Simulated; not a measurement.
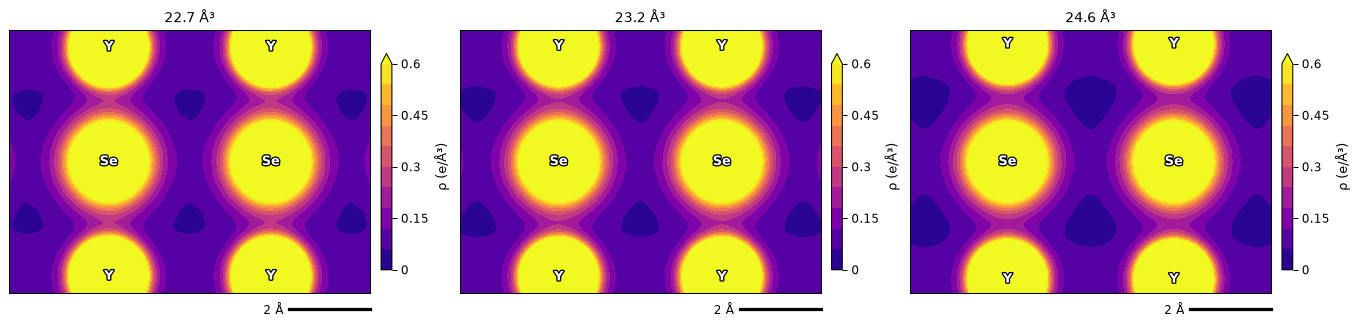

YSe. The valence charge density (pseudo) of cells scaled evenly to different volumes (given per atom above each panel), on the (11̄0) plane of each (indices in the axes of the cell below), at one length scale and on one colour scale.

Method: Kohn-Sham DFT of a periodic cell, PBE, built-in PAW.

The density is the valence pseudo-density of a PAW calculation; it isn't the true density close to the nuclei.

The largest cell:

```
Y Se
1.0
     0.00000    2.90743    2.90743
     2.90743    0.00000    2.90743
     2.90743    2.90743    0.00000
Y Se
1 1
Direct
  0.50000 0.50000 0.50000
  0.00000 0.00000 0.00000
```

| volume (Å³/atom) | Y–Se contact in the plane (Å) | ρ at its midpoint (e/Å³) | pressure (GPa) | 
| --- | --- | --- | --- |
| 22.72 | 2.832 | 0.256 | 5.0 | 
| 23.19 | 2.852 | 0.248 | 3.1 | 
| 24.11 | 2.889 | ? | ? | 
| 24.58 | 2.907 | 0.226 | −1.7 | 

> What values belong in the row with question marks?

Over the known rows ln ρ falls by 1.67 per Å of Y–Se distance (a least-squares line), which gives 0.233 e/Å³ at 2.889 Å; the calculation gives 0.233 e/Å³. For the pressure, a straight line in volume between the neighbouring rows gives −0.1 GPa; the calculation gives −0.2.

Cost: 4 timed runs behind this (PBE single point; inputs of 2 atoms) needed 1.5 to 1.9 s of wall time each, on one thread of Intel Xeon at 2.3 GHz. Launch command: `dft run input.yaml --threads 1 --pin off --max-ram 3584MiB --backend cpu --events-out ev --progress --plain --runs-dir out`. The hosts were shared, and the program was a development build.
